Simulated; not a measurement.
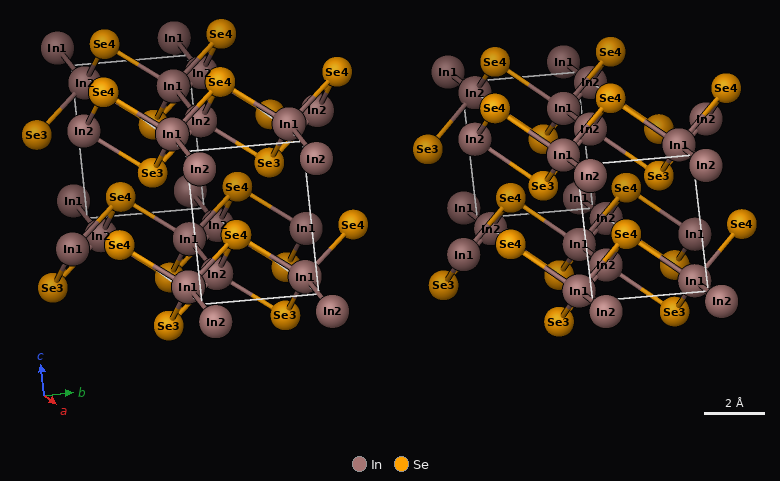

Two geometries of a crystal of InSe (set up in C2/m) (coarse preliminary run), drawn at one scale. One is the start of a relaxation, the other its converged end. A ball-and-stick model of the conventional cell (2 times the calculation's cell), seen slightly off an axis. Lengths and directions refer to the drawn axes.

The calculation used DFT PBE, scalar-relativistic, plane waves, PAW. Settings: plane-wave cutoff 420 eV; k-point mesh 6 × 6 × 6; occupations gaussian; smearing width 0.1 eV; no spin polarisation; cell and atoms relaxed; force threshold 0.05 eV/Å; at most 80 steps.

Question: Which of the two is the end point?

Answer: The left one is the relaxed one. The largest moves relative to the cell, 0.23 Å, are those of In1 and In2. In1 goes roughly along +c. By element the largest moves are In 0.23 Å, Se 0.14 Å. Cell: a 11.736 → 11.676 Å (−0.5 %), b 4.110 → 4.153 Å (+1.1 %), c 4.610 → 5.166 Å (+12.1 %), β 110.3° → 109.0°. Volume +13.5 %. Near-neighbour distances that change, for instance: In1–Se3 2.580 → 2.719 Å, In1–In2 2.739 → 2.830 Å, In1–Se4 2.779 → 2.701 Å. Among the angles between lasting bonds that change: In2–In1–Se3 141.6° → 126.8°, Se4–In1–Se4 95.4° → 100.5°, In2–Se3–In2 95.4° → 100.5°. The space group stays C2/m (No. 12). After 6 accepted moves (7 points after the start) the energy has fallen by 46.3 meV per atom. The largest force component goes from 0.76 to 0.026 eV/Å. Pressure: 2.93 GPa at the start and 0.18 GPa at the end. At 1 point the geometry stayed and the basis and grid were re-selected for the new cell (energy shift of 1.0 meV per atom at most each time). The run took 43 s on 2 threads of Intel(R) Xeon(R) Platinum 8488C (Sapphire Rapids), with other jobs on the host, peak memory 0.63 GiB.
